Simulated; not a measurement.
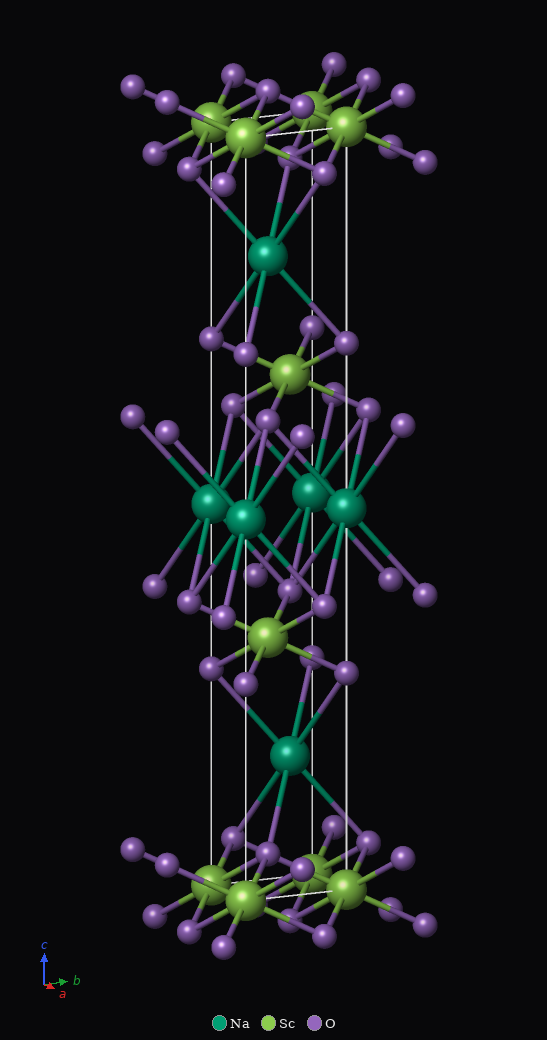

Shown here is a ball-and-stick view of the crystal, taken slightly off an axis. The conventional unit cell is drawn as a box. Some neighbours outside the box are added.

NaScO2, space group R-3m (No. 166), a = 2.98 Å, b = 2.98 Å, c = 16.31 Å, α = 90.00°, β = 90.00°, γ = 120.00°.

The calculation used DFT PBE, scalar-relativistic, plane waves, PAW, with plane waves up to 420 eV, k-points about 0.27 Å⁻¹ apart, Gaussian smearing of 0.02 eV, no spin polarisation.

> What is the band gap, if any?

An insulator at this level, with a gap of 3.22 eV on the k-mesh (the true edges may lie between mesh points, so the gap can be somewhat smaller).

> What pressure does the calculation give for this cell?

The computed pressure is 60.3 GPa (compressed: it would expand). The stress isn't hydrostatic: its largest component is 71.2 GPa.

The structure comes from a structure as deposited in the Crystallography Open Database. The cell was then strained or its atoms displaced on purpose. It was run through an electronic-structure code as a DFT input.

At this level of theory the cell isn't at rest (compressed, at 60 GPa and forces up to 8.0 eV/Å), so its distances can differ from those at equilibrium, the more so the softer the solid.

Cost: the PBE single point behind this (4 atoms in its input) needed 10 s on one thread (processor not recorded). Launch command: `dft run input.yaml --threads 1 --pin off --max-ram 1331MiB --backend cpu --events-out ev --progress --plain --runs-dir out`. The program was a development build.
